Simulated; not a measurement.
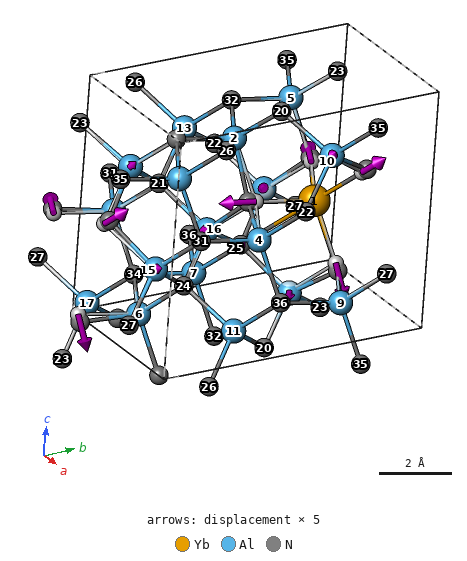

This is a relaxation of a defect cell of composition YbAl₁₇N₁₈. The starting structure is drawn faded, the final one solid; purple arrows show the displacements, magnified 5 times.

A ball-and-stick model of the cell of the calculation (origin shifted), seen slightly off an axis.

Computed with an electronic-structure code, DFT PBE+U, scalar-relativistic, plane waves, PAW. Set-up: plane-wave cutoff 420 eV; k-point mesh 2 × 2 × 2; occupations gaussian; smearing width 0.02 eV; mesh shifted by (0.5, 0.5, 0.5); U Yb 6.0 eV; collinear spin; atoms relaxed in a fixed cell; force threshold 0.03 eV/Å; at most 40 steps.

> What did the optimiser do to the structure, and how much energy did it gain?

The atom that moves furthest is an N atom (0.23 Å roughly along [1 −3 1]). By element the largest moves are N 0.23 Å, Al 0.07 Å, Yb 0.04 Å. The cell stays as it was. Among the contacts that change: N–Yb 1.915 → 2.161 Å, N–Yb 1.902 → 2.119 Å, N–Yb 3.103 → 3.014 Å, Al–N 1.902 → 1.853 Å. Bond angles that change, for instance: Yb–N–Al 110.7° → 105.1°, Yb–N–Al 108.2° → 102.6°, N–Al–N 110.7° → 105.2°. Over 4 accepted moves (6 points after the start) the energy falls by 2.706 eV per cell of the calculation. The largest force component goes from 6.4 to 0.009 eV/Å. The line search rejected the trial steps at points 2, 4 of the run, counted from 0.

Limits of the set-up: the periodic images lie only 7.4 Å apart, so the values are limited by the cell's size.

Cost: the PBE+U relaxation behind this (36 atoms in its input) took 1.8 min (wall time) on 8 threads of Arm Neoverse V2, with a peak memory of 1.9 GiB. Launch command: `dft run input.yaml --threads 8 --pin off --max-ram 16384MiB --backend cpu --events-out ev --progress --plain --runs-dir out`. The host was shared, so the time is rough. The program was a development build.
